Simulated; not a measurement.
# ZrO2: geometry relaxation (part 2 of 2)

The same run, continued: ZrO2 (Fm-3m, 3 atoms in the cell); DFT PBE, scalar-relativistic, plane waves, PAW, no spin polarisation; cutoff 420 eV, 8×8×8 k-mesh, fixed occupations. The structure derives from an entry of the Crystallography Open Database. It belongs to a series of runs on one base structure; here: relaxed at -3 GPa.

Geometry of the input (Å; fractional positions):
```
0.0000  2.5579  2.5579
2.5579  0.0000  2.5579
2.5579  2.5579  0.0000
Zr 0.0000  0.0000  0.0000
O  0.2500  0.2500  0.2500
O  0.7500  0.7500  0.7500
```

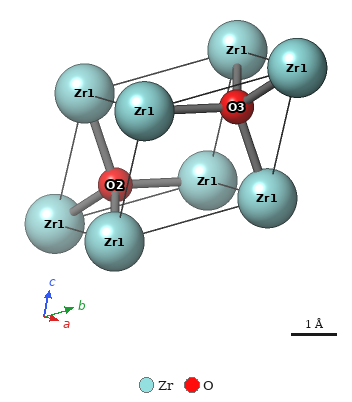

Fig. 1: The geometry at step 2 of the log (ball-and-stick view of the cell of the calculation, seen slightly off an axis; atoms are numbered from 1 in the order of the input).

The program's output, continued:
```
SCF iter   1: F=—  HF=-5323.816464 eV  |F-HF|=—  |Δ(HF+E_count)|=         —  Δρ=1.24e-4  dr2=8.27e-7  ethr=8.63e-9  ⟨swp⟩=3.1  Hψ=3407  notcnv=0  defer=58
preconditioner: auto → none  [insulator: Δε(μ)=3.282 eV  Ē_g=17.051 eV  n_scr=14 (ndim 8)  ℏωp=29.9 eV  f_vac=0.027  ε∞_Penn≈4.1]
SCF iter   2: F=—  HF=-5323.816572 eV  |F-HF|=—  |Δ(HF+E_count)|=   1.08e-4  Δρ=6.00e-5  dr2=3.28e-7  ethr=3.45e-9  ⟨swp⟩=2.0  Hψ=783  notcnv=0  defer=58
SCF iter   3: F=—  HF=-5323.816572 eV  |F-HF|=—  |Δ(HF+E_count)|=   2.86e-7  Δρ=3.32e-5  dr2=1.45e-7  ethr=1.37e-9  ⟨swp⟩=2.0  Hψ=657  notcnv=0  defer=58
SCF iter   4: F=—  HF=-5323.816572 eV  |F-HF|=—  |Δ(HF+E_count)|=   5.59e-8  Δρ=5.27e-6  dr2=3.33e-9  ethr=6.05e-10  ⟨swp⟩=2.0  Hψ=692  notcnv=0  defer=58
SCF iter   5: F=—  HF=-5323.816572 eV  |F-HF|=—  |Δ(HF+E_count)|=   2.33e-9  Δρ=8.20e-7  dr2=1.27e-10  ethr=1.39e-11  ⟨swp⟩=2.0  Hψ=635  notcnv=0  defer=58
SCF iter   6: F=-5323.816572 eV  HF=-5323.816572 eV  |F-HF|=1.82e-12  |Δ(HF+E_count)|=  8.55e-11  Δρ=8.56e-8  dr2=1.18e-12  ethr=1.00e-12  ⟨swp⟩=8.0  Hψ=2809  notcnv=0
SCF 4 converged in 6 iterations: F = -5323.816572 eV  dr2 = 1.18e-12
relax step   4: F+E_penalty+E_count = -5323.81657230 eV  Δ(F+E_penalty+E_count) = -2.033e-3 eV  max|allowed force component| = 9.252e-18 eV/Å  Δτ_max = 0.0000 Å  P = -2.909 GPa  Ω = 33.899 Å³  stress off target by 9.05e-2 GPa  SCF on the basis re-selected at this cell (its energy is not comparable with the rows above)  (6 SCF iters)
basis re-selected at this cell: Δ(F+E_penalty+E_count) = -2.033e-3 eV, ΔP = +0.100 GPa vs the last step (what re-selecting the basis moved, of the pressure what is left beyond the Pulay correction that the steps carried, after the strain that the cell walked since its last selection, with what the two solves' SCF thresholds leave and, on support functions, any second-order correction that the steps lacked; it is no measure of the basis error at this ecutwfc). This SCF's stress stands 9.05e-2 GPa from its target on what of the cell is left free (relax.cell.stress_tol is 2.00e-2 GPa) and its largest allowed force component is 9.25e-18 eV/Å (relax.f_tol is 1.00e-3 eV/Å): not within both, so this SCF does not close the relaxation
Crystal: 3 atoms, lattice volume = 33.912 Å³
iter 1 solved again at ethr=6.06e-9 eV; its pass at ethr=3.10e-3 eV (dr2=1.45e-6 eV) is discarded
SCF iter   1: F=—  HF=-5323.816166 eV  |F-HF|=—  |Δ(HF+E_count)|=         —  Δρ=6.44e-5  dr2=1.18e-6  ethr=6.06e-9  ⟨swp⟩=1.5  Hψ=2174  notcnv=0
preconditioner: auto → none  [insulator: Δε(μ)=3.280 eV  Ē_g=17.048 eV  n_scr=14 (ndim 8)  ℏωp=29.9 eV  f_vac=0.027  ε∞_Penn≈4.1]
SCF iter   2: F=—  HF=-5323.816274 eV  |F-HF|=—  |Δ(HF+E_count)|=   1.07e-4  Δρ=4.57e-5  dr2=6.47e-7  ethr=4.90e-9  ⟨swp⟩=2.0  Hψ=696  notcnv=0
SCF iter   3: F=—  HF=-5323.816273 eV  |F-HF|=—  |Δ(HF+E_count)|=   1.52e-7  Δρ=8.99e-6  dr2=2.94e-8  ethr=2.69e-9  ⟨swp⟩=2.0  Hψ=632  notcnv=0
SCF iter   4: F=-5323.816273 eV  HF=-5323.816273 eV  |F-HF|=5.28e-10  |Δ(HF+E_count)|=   3.92e-9  Δρ=2.61e-6  dr2=2.13e-9  ethr=8.54e-11  ⟨swp⟩=7.9  Hψ=2909  notcnv=0
SCF 5 converged in 4 iterations: F = -5323.816273 eV  dr2 = 2.13e-9
relax step   5: F+E_penalty+E_count = -5323.81627339 eV  Δ(F+E_penalty+E_count) = +2.989e-4 eV  max|allowed force component| = 8.481e-18 eV/Å  Δτ_max = 0.0000 Å  P = -2.998 GPa  Ω = 33.912 Å³  energy of the carried Pulay correction = -5.466e-5 eV  (4 SCF iters, dr2 threshold 2.05e-8 eV, accepted)
iter 1 solved again at ethr=9.28e-9 eV; its pass at ethr=3.10e-3 eV (dr2=2.23e-6 eV) is discarded
SCF iter   1: F=—  HF=-5323.816166 eV  |F-HF|=—  |Δ(HF+E_count)|=         —  Δρ=6.87e-6  dr2=1.33e-8  ethr=9.28e-9  ⟨swp⟩=3.0  Hψ=3403  notcnv=0  defer=58
SCF iter   2: F=—  HF=-5323.816273 eV  |F-HF|=—  |Δ(HF+E_count)|=   1.07e-4  Δρ=9.36e-6  dr2=2.61e-8  ethr=5.53e-11  ⟨swp⟩=3.2  Hψ=1010  notcnv=0  defer=58
SCF iter   3: F=—  HF=-5323.816273 eV  |F-HF|=—  |Δ(HF+E_count)|=   5.64e-9  Δρ=2.76e-6  dr2=1.76e-9  ethr=5.53e-11  ⟨swp⟩=2.0  Hψ=633  notcnv=0  defer=58
SCF iter   4: F=—  HF=-5323.816273 eV  |F-HF|=—  |Δ(HF+E_count)|=  4.11e-10  Δρ=4.09e-7  dr2=6.85e-11  ethr=7.35e-12  ⟨swp⟩=2.4  Hψ=740  notcnv=0  defer=58
SCF iter   5: F=—  HF=-5323.816273 eV  |F-HF|=—  |Δ(HF+E_count)|=  3.64e-12  Δρ=2.76e-7  dr2=1.89e-11  ethr=1.00e-12  ⟨swp⟩=1.0  Hψ=464  notcnv=0  defer=58
SCF iter   6: F=—  HF=-5323.816273 eV  |F-HF|=—  |Δ(HF+E_count)|=  1.82e-12  Δρ=1.68e-7  dr2=6.82e-12  ethr=1.00e-12  ⟨swp⟩=1.0  Hψ=464  notcnv=0  defer=58
SCF iter   7: F=-5323.816273 eV  HF=-5323.816273 eV  |F-HF|=9.09e-13  |Δ(HF+E_count)|=  1.82e-12  Δρ=6.84e-8  dr2=1.05e-12  ethr=1.00e-12  ⟨swp⟩=8.8  Hψ=2303  notcnv=0
SCF 6 converged in 7 iterations: F = -5323.816273 eV  dr2 = 1.05e-12
relax step   6: F+E_penalty+E_count = -5323.81627339 eV  Δ(F+E_penalty+E_count) = -5.884e-10 eV  max|allowed force component| = 9.830e-18 eV/Å  Δτ_max = 0.0000 Å  P = -2.997 GPa  Ω = 33.912 Å³  stress off target by 2.78e-3 GPa  SCF on the basis re-selected at this cell (its energy is not comparable with the rows above)  (7 SCF iters)
basis re-selected at this cell: Δ(F+E_penalty+E_count) = -5.884e-10 eV, ΔP = +0.001 GPa vs the last step (what re-selecting the basis moved, of the pressure what is left beyond the Pulay correction that the steps carried, after the strain that the cell walked since its last selection, with what the two solves' SCF thresholds leave and, on support functions, any second-order correction that the steps lacked; it is no measure of the basis error at this ecutwfc). This SCF's stress stands 2.78e-3 GPa from its target on what of the cell is left free (relax.cell.stress_tol is 2.00e-2 GPa) and its largest allowed force component is 9.83e-18 eV/Å (relax.f_tol is 1.00e-3 eV/Å): within both
SCF converged after 7 iterations
Free energy (F): -5323.816273 eV
Harris-Foulkes:  -5323.816273 eV  (|F-HF|=9.09e-13)
Internal energy: -5323.816273 eV  (E = F + TS)
E sigma→0 (E₀):  -5323.816273 eV
Fermi energy:    11.698434 eV
--- Per-component energies (eV) ---
  E_band       = -71.599979
  E_kinetic    = 685.412030
  E_local      = -1161.674089  (includes V_loc(G=0)·N_el)
  E_nonlocal   = 171.064238
  E_hartree    = 382.713289
  E_xc         = -311.461917
  E_vxc        = -382.160997  (∫ρ·V_xc dr)
  E_paw        = -3268.596978  (= ΣΔE_a)
  E_vpaw       = -149.672741  (= ΣTr[D̂ρ^β])
  E_aug_tail   = 0.004993  (compensation charges beyond the density's cutoff)
  E_ewald      = -1821.277838
  E_smearing   = -0.000000  (= −TS)
  E_closure    = -0.000000  (closes the sum)
  Σ components = -5323.816273   (vs F -5323.816273, Δ=0.00e0)
--- Forces (eV/Å), atoms counted from 1 ---
  atom   1  Zr    -0.00000000     0.00000000    -0.00000000
  atom   2  O     -0.00000000     0.00000000    -0.00000000
  atom   3  O      0.00000000    -0.00000000     0.00000000
  max |Σ_I F_I| component: 1.04e-17 eV/Å
--- Stress (GPa, compression-positive) ---
       -2.997223      -0.000000      -0.000000
       -0.000000      -2.997223      -0.000000
       -0.000000      -0.000000      -2.997223
  P = ⅓ Tr σ = -2.9972 GPa (-29.972 kbar)
--- Band table (eV; the first three rows and the last of 29) ---
  k-point 0: bands = ["-36.5184", "-14.3330", "-14.3330", "-14.3330", "-6.3648", "-3.9079", "6.6285", "6.6285", "6.6285", "11.1752", "11.1752", "11.1752", "14.9786", "14.9786", "18.0684", "20.7245"]
  k-point 1: bands = ["-36.5125", "-14.4299", "-14.3422", "-14.3422", "-6.1647", "-4.0538", "6.7735", "6.7735", "7.0252", "10.8097", "10.9073", "10.9073", "15.2468", "15.2468", "18.5393", "20.2372"]
  k-point 2: bands = ["-36.4983", "-14.6500", "-14.3643", "-14.3643", "-5.7256", "-4.3249", "7.1308", "7.1308", "7.9678", "10.0825", "10.4310", "10.4310", "15.6329", "15.6329", "18.3186", "20.1080"]
  k-point 28: bands = ["-36.4647", "-14.7438", "-14.7438", "-14.4907", "-4.7124", "-4.7124", "7.0752", "7.1504", "9.3687", "9.3687", "10.3549", "11.5039", "16.0162", "16.1368", "17.7435", "17.7435"]
--- Relaxed structure (4 steps of the walk, 4 accepted, 2 SCFs on fresh bases) ---
  F+E_penalty+E_count = -5323.81627339 eV   max|allowed force component| = 9.830e-18 eV/Å   (the final SCF, on the basis selected at the relaxed cell)
  cell:  # Å, volume = 33.9121 Å³
    - [-2.8382814526988724e-34, 2.5690641099799327, 2.5690641099799327]
    - [2.5690641099799327, -5.927350747641823e-34, 2.5690641099799327]
    - [2.5690641099799327, 2.5690641099799327, 2.388455640419807e-34]
  atoms:
    - { symbol: Zr, position: [6.215044436089102e-35, -3.639903670450543e-35, -4.84531587013387e-35] }
    - { symbol: O, position: [0.24999999999999997, 0.24999999999999997, 0.24999999999999997] }
    - { symbol: O, position: [0.75, 0.75, 0.75] }
```

Trajectory as extended XYZ (Å, eV, eV/Å), 6 frames, from step=1 to step=6:
```
3
Lattice="0.0000 2.5579 2.5579 2.5579 0.0000 2.5579 2.5579 2.5579 0.0000" Properties=species:S:1:pos:R:3:forces:R:3 step=1 energy=-5323.82037 pressure_GPa=0.01
Zr    0.0000    0.0000    0.0000    0.0000   0.0000   0.0000
O     1.2789    1.2789    1.2789    0.0000   0.0000   0.0000
O     3.8368    3.8368    3.8368    0.0000   0.0000   0.0000
3
Lattice="0.0000 2.5706 2.5706 2.5706 0.0000 2.5706 2.5706 2.5706 0.0000" Properties=species:S:1:pos:R:3:forces:R:3 step=2 energy=-5323.81268 pressure_GPa=-3.52
Zr    0.0000    0.0000    0.0000    0.0000   0.0000   0.0000
O     1.2853    1.2853    1.2853    0.0000   0.0000   0.0000
O     3.8560    3.8560    3.8560    0.0000   0.0000   0.0000
3
Lattice="0.0000 2.5687 2.5687 2.5687 0.0000 2.5687 2.5687 2.5687 0.0000" Properties=species:S:1:pos:R:3:forces:R:3 step=3 energy=-5323.81454 pressure_GPa=-3.01
Zr    0.0000    0.0000    0.0000    0.0000   0.0000   0.0000
O     1.2844    1.2844    1.2844    0.0000   0.0000   0.0000
O     3.8531    3.8531    3.8531    0.0000   0.0000   0.0000
3
Lattice="0.0000 2.5687 2.5687 2.5687 0.0000 2.5687 2.5687 2.5687 0.0000" Properties=species:S:1:pos:R:3:forces:R:3 step=4 energy=-5323.81657 pressure_GPa=-2.91
Zr    0.0000    0.0000    0.0000    0.0000   0.0000   0.0000
O     1.2844    1.2844    1.2844    0.0000   0.0000   0.0000
O     3.8531    3.8531    3.8531    0.0000   0.0000   0.0000
3
Lattice="0.0000 2.5691 2.5691 2.5691 0.0000 2.5691 2.5691 2.5691 0.0000" Properties=species:S:1:pos:R:3:forces:R:3 step=5 energy=-5323.81627 pressure_GPa=-3.00
Zr    0.0000    0.0000    0.0000    0.0000   0.0000   0.0000
O     1.2845    1.2845    1.2845    0.0000   0.0000   0.0000
O     3.8536    3.8536    3.8536    0.0000   0.0000   0.0000
3
Lattice="0.0000 2.5691 2.5691 2.5691 0.0000 2.5691 2.5691 2.5691 0.0000" Properties=species:S:1:pos:R:3:forces:R:3 step=6 energy=-5323.81627 pressure_GPa=-3.00
Zr    0.0000    0.0000    0.0000    0.0000   0.0000   0.0000
O     1.2845    1.2845    1.2845    0.0000   0.0000   0.0000
O     3.8536    3.8536    3.8536    0.0000   0.0000   0.0000
```

Summary:

```csv
quantity,value
outcome,converged
space group (tolerance 0.01 Å),Fm-3m (225)
electrons treated,24
free energy,−5323.8163 eV
Fermi energy,11.698 eV
gap on the k-point mesh,3.28 eV
pressure,−3.00 GPa
final volume,33.91 Å³
largest force (length of the vector) at the end,under 0.001 eV/Å
final cell,"a = 3.633 Å, b = 3.633 Å, c = 3.633 Å, α = 60.00°, β = 60.00°, γ = 60.00°"
hardware,"1 thread of AMD EPYC (Zen 5), 64 GiB of memory available, shared host"
wall time,2.5 s
peak memory,0.35 GiB
```
